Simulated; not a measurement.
## Nb$_{2}$N: 6 runs along one coordinate

System: Nb$_{2}$N (P-3m1, 3 atoms in the cell).
Method: DFT PBE, scalar-relativistic, plane waves, PAW, no spin polarisation.

The 6 runs differ only in the geometry, by a strain of the cell at fixed fractional positions. Against run 4, the strain is εxx = η, εyy = η and εzz = −0.36 η. The structure derives from a Materials Project entry.

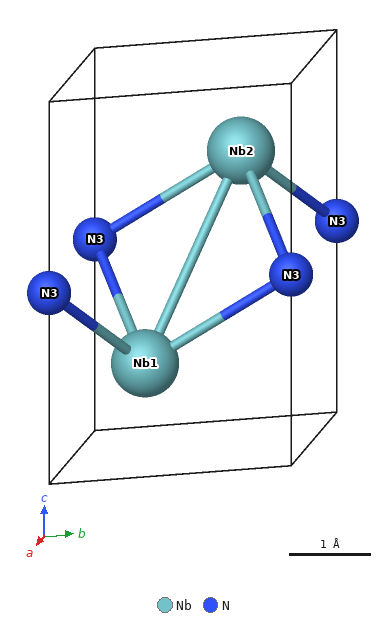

Figure 1. The structure of run 4 (ball-and-stick view of the cell of the calculation, seen slightly off an axis; atoms are numbered from 1 in the order of the input).

### Input of run 4
```yaml
crystal:
  lattice:
    - [3.1849, 0.0, 0.0]
    - [-1.59245, 2.7582043085, 0.0]
    - [0.0, 0.0, 4.8459414478]
  atoms:
    - { symbol: Nb, position: [0.6666666667, 0.3333333333, 0.2533698417] }
    - { symbol: Nb, position: [0.3333333333, 0.6666666667, 0.7466301583] }
    - { symbol: "N", position: [0.0, 0.0, 0.5] }
basis:
  ecutwfc: 520.0
kpoints:
  mp_grid: { grid: [15, 15, 8] }
hamiltonian:
  xc: pbe
scf:
  occupations: { method: gaussian, width: 0.15 }
output:
  forces: true
  stress: true
  eigenvalues: true
```

Command:
```bash
dft run input.yaml --threads 2 --pin off --max-ram 4096MiB --backend cpu --events-out ev --progress --plain --runs-dir out
```

Lattice vectors (Å) and fractional positions of run 4:
```
   3.184900    0.000000    0.000000
  -1.592450    2.758204    0.000000
   0.000000    0.000000    4.845941
Nb  0.666667  0.333333  0.253370
Nb  0.333333  0.666667  0.746630
N   0.000000  0.000000  0.500000
```

Run 3 differs from it as follows:
```diff
-    - [3.1849, 0.0, 0.0]
-    - [-1.59245, 2.7582043085, 0.0]
-    - [0.0, 0.0, 4.8459414478]
+    - [3.097, 0.0, 0.0]
+    - [-1.5485, 2.6820806755, 0.0]
+    - [0.0, 0.0, 4.8944]
```

### Results, with one run withheld

| run | strain parameter η (%) | free energy per atom, from the lowest run given (meV) | pressure (GPa) |
| --- | --- | --- | --- |
| 1 | −8.2828 | 223.61 | 39.01 |
| 2 | −5.5201 | 68.31 | 19.89 |
| 3 | −2.7600 | ? | ? |
| 4 | 0.0000 | 0.00 | −6.62 |
| 5 | 2.7629 | 60.43 | −15.50 |
| 6 | 5.5230 | 169.46 | −22.18 |

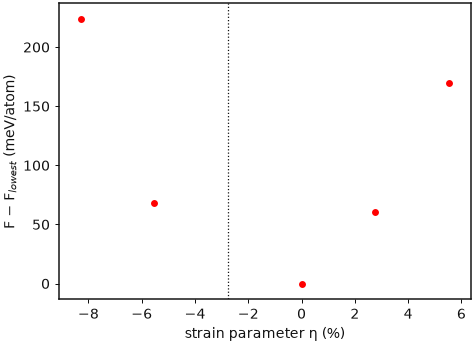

Figure 2. Free energy per atom of the runs given; the dotted line marks run 3.

What should run 3 give?

A cubic polynomial in the coordinate, fitted to the 5 runs given, misses them by at most 0.41 meV per atom. With x = η + 1.1034, it reads F = −8.8735 + 3.1091 x + 4.2385 x² − 0.097963 x³ (meV per atom). At run 3 it gives −1.95 meV per atom, and the run itself gives −1.53. The fit has its minimum at η = −1.4656 %.

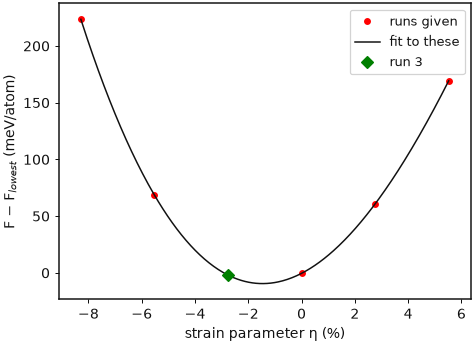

Figure 3. The fit and the withheld run.

### Output, shortened to warnings, some set-up lines, iterations and results (run 3)
```
Basis set: ecut = 520 eV, 1087 PW (Γ), exchange–correlation on 48×48×80 points (8 copies of the dense FFT grid, shifted against one another)
Symmetry: 12 space group operations
k-points: 192 of 1800
Initial density: superposition of atomic densities (neutral atoms: chi_scale 0, normalization atom), corrected by the library's trained network
[...]
SCF iter   1: F=—  HF=-9491.001921 eV  |F-HF|=—  |Δ(HF+E_count)|=         —  Δρ=5.04e-3  dr2=5.76e-3  ethr=1.77e-3  ⟨swp⟩=5.0  Hψ=16929  notcnv=0
SCF iter   2: F=—  HF=-9491.001234 eV  |F-HF|=—  |Δ(HF+E_count)|=   6.87e-4  Δρ=2.92e-3  dr2=2.19e-3  ethr=1.86e-5  ⟨swp⟩=1.0  Hψ=5387  notcnv=0
SCF iter   3: F=—  HF=-9491.001209 eV  |F-HF|=—  |Δ(HF+E_count)|=   2.53e-5  Δρ=4.27e-4  dr2=5.74e-5  ethr=7.07e-6  ⟨swp⟩=2.7  Hψ=6090  notcnv=0
SCF iter   4: F=—  HF=-9491.001198 eV  |F-HF|=—  |Δ(HF+E_count)|=   1.09e-5  Δρ=9.99e-5  dr2=4.61e-6  ethr=1.85e-7  ⟨swp⟩=2.3  Hψ=5314  notcnv=0
SCF iter   5: F=—  HF=-9491.001198 eV  |F-HF|=—  |Δ(HF+E_count)|=   5.48e-7  Δρ=2.40e-5  dr2=2.76e-7  ethr=1.49e-8  ⟨swp⟩=2.0  Hψ=4588  notcnv=0
SCF iter   6: F=-9491.001198 eV  HF=-9491.001198 eV  |F-HF|=1.39e-8  |Δ(HF+E_count)|=   3.44e-8  Δρ=7.00e-6  dr2=2.67e-8  ethr=3.23e-10  ⟨swp⟩=4.8  Hψ=12839  notcnv=0
SCF 1 converged in 6 iterations: F = -9491.001198 eV  dr2 = 2.67e-8
SCF converged after 6 iterations
Free energy (F): -9491.001198 eV
Harris-Foulkes:  -9491.001198 eV  (|F-HF|=1.39e-8)
Internal energy: -9490.987838 eV  (E = F + TS)
E sigma→0 (E₀):  -9490.994518 eV
Entropy (-TS):   -0.013359 eV (-4.453 meV/atom)
Fermi energy:    18.529005 eV
--- Per-component energies (eV) ---
  E_band       = -108.907451
  E_kinetic    = 922.067137
  E_local      = -1569.751261  (includes V_loc(G=0)·N_el)
  E_nonlocal   = 282.172991
  E_hartree    = 496.952290
  E_xc         = -412.773767
  E_vxc        = -504.535959  (∫ρ·V_xc dr)
  E_paw        = -6273.043751  (= ΣΔE_a)
  E_vpaw       = -232.763011  (= ΣTr[D̂ρ^β])
  E_aug_tail   = 0.000019  (compensation charges beyond the density's cutoff)
  E_ewald      = -2936.611496
  E_smearing   = -0.013359  (= −TS)
  E_closure    = -0.000000  (closes the sum)
  Σ components = -9491.001198   (vs F -9491.001198, Δ=0.00e0)
--- Forces (eV/Å), atoms counted from 1 ---
  atom   1  Nb    -0.00000000     0.00000000    -0.26714302
  atom   2  Nb     0.00000000    -0.00000000     0.26714302
  atom   3  N     -0.00000000     0.00000000     0.00000000
  max |Σ_I F_I| component: 1.11e-16 eV/Å
--- Stress (GPa, compression-positive) ---
        6.884944       0.000000       0.000000
        0.000000       6.884944       0.000000
        0.000000       0.000000       1.080040
  P = ⅓ Tr σ = 4.9500 GPa (49.500 kbar)
```

Notes: The cell holds an odd number of electrons but the run has no spin polarisation.

Time and hardware: 6 timed runs behind this (PBE single point; inputs of 3 atoms) needed 3.8 to 4.9 s of wall time each (median 4.6 s), on 2 threads of Intel Xeon Platinum 8259CL (Skylake/Cascade Lake). The hosts were shared, so the times are rough. The program was a development build.
